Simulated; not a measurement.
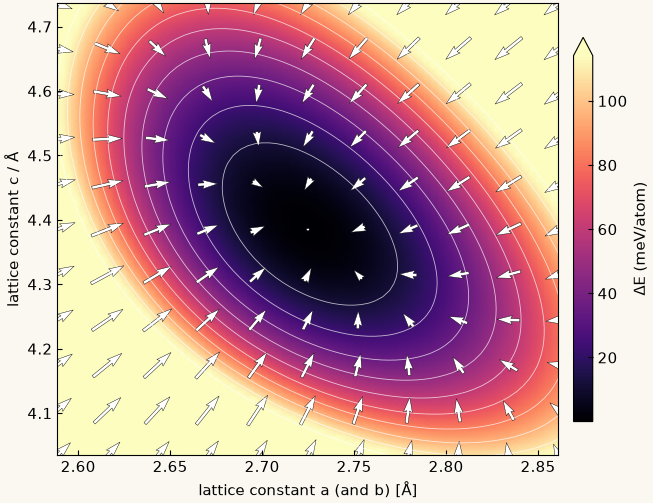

Energy landscape of Rh (P6_3/mmc, No. 194; 2 atoms in the cell). 
- The energy is mapped over the lattice constants a and c of the conventional cell.
- The first coordinate is: lattice constant a (and b); the second: lattice constant c.
- Nothing is relaxed (symmetry fixes all fractional coordinates).
- Grid: 11 × 11 points.
- Energies are in meV/atom, from the lowest grid point.
- Method: DFT PBE, scalar-relativistic, plane waves, PAW. Settings: cutoff 420 eV, k-mesh 18×18×10 in the order of the run's cell vectors, gaussian smearing 0.15 eV, no spin polarisation.

In the figure: a smooth colour map with a few white contour lines, arrows along the force (downhill), their lengths compressed, one colour for all values above the top of the scale. Between grid points the surface is interpolated. 

**What does the map say about the system?**

The lowest grid point is at lattice constant a (and b) = 2.725 Å, lattice constant c = 4.385 Å. It is the only kind of minimum in the scanned range. The highest grid point, lattice constant a (and b) = 2.589 Å, lattice constant c = 4.034 Å, lies 492 meV/atom above the lowest. Round the minimum the valley is somewhat tilted: raising lattice constant a (and b) shifts the best value of lattice constant c downwards (coupling k₁₂/√(k₁₁k₂₂) about 0.5).

Grid values (meV/atom):

```
lattice constant c ↓, lattice constant a (and b) →  2.589  2.616  2.643  2.670  2.698  2.725  2.752  2.779  2.807  2.834  2.861
                                             4.736    140    104     83     75     79     94    118    150    189    235    286
                                             4.666    126     86     61     50     51     63     84    113    149    192    240
                                             4.596    119     75     46     32     29     37     54     80    113    153    199
                                             4.525    121     72     39     20     13     17     31     53     83    119    162
                                             4.455    133     79     41     17      5      4     14     32     58     91    131
                                             4.385    156     96     52     22      5      0      5     19     41     70    106
                                             4.315    191    124     74     39     16      6      5     15     33     58     89
                                             4.245    240    166    109     67     39     23     17     21     34     54     81
                                             4.175    305    223    159    110     75     53     41     39     46     60     82
                                             4.104    388    298    226    170    127     97     79     70     70     78     94
                                             4.034    492    393    312    247    196    158    131    115    108    110    119
```

Each point was launched as `dft run input.yaml --threads 1 --pin off --max-ram 2048MiB --backend cpu --events-out ev --progress --plain --runs-dir out`. Time for the 121 points that were run: 4.4 min on 1 thread of AMD EPYC 9R45 96-Core Processor (Zen 5), with other jobs on the host.

PAW datasets: the set soft_1.
